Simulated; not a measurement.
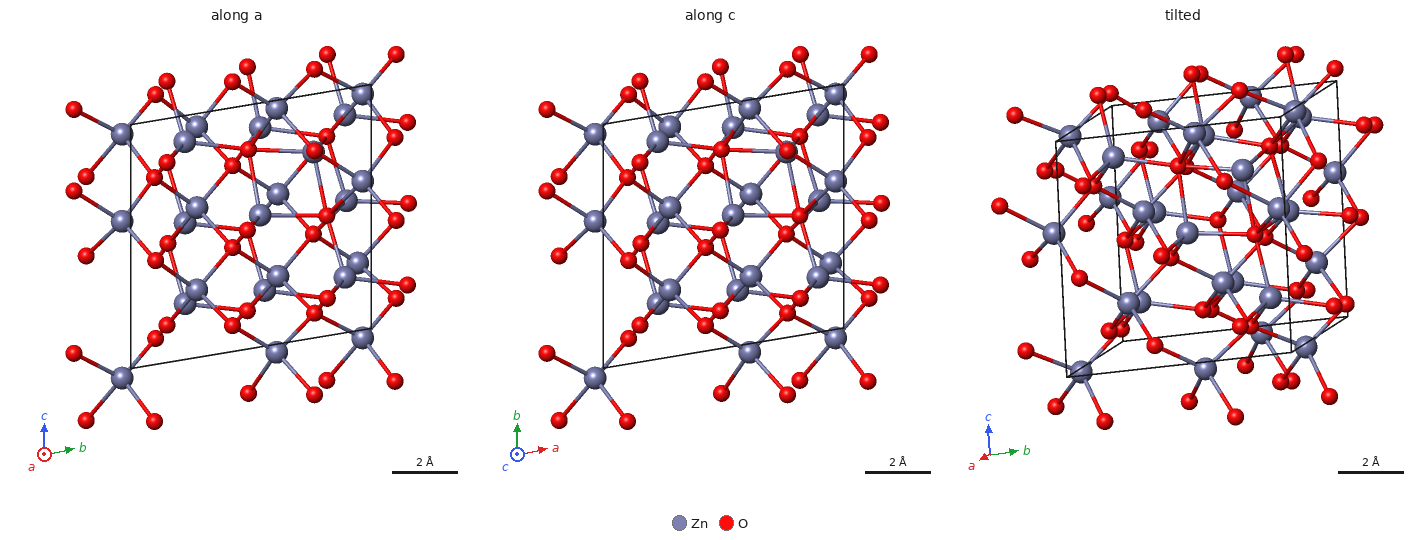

We look at a ball-and-stick model of the crystal along the a axis, along the c axis and slightly off an axis. The frame is the simulation cell; atoms at its boundary are shown with their periodic copies. A few atoms beyond the faces are included. Cell: a = 7.764 Å, b = 7.764 Å, c = 7.764 Å, α = 78.63°, β = 78.63°, γ = 78.63°.

This is Zn₁₉O₁₈. The lattice is rhombohedral (trigonal R) and the space group R3m (No. 160). There are 37 atoms in the cell: 19 Zn, 18 O. Coordination numbers (contacts within bonding distance): Zn 3 to 4 (mean 3.9) and O 4 to 5 (mean 4.2). Some metal-metal contacts may not be counted. The bonds build a three-dimensional framework.

It goes back to a structure listed in the Materials Project, repeated into a supercell with a point defect put in. The atoms were relaxed in a fixed cell with DFT PBE, scalar-relativistic, plane waves, PAW.

Timing: the PBE relaxation behind this (37 atoms in its input) took 5 min (wall time) on 4 threads of Arm Neoverse V2, with a peak memory of 1.9 GiB. The host was shared, so the time is rough. The program was a development build.
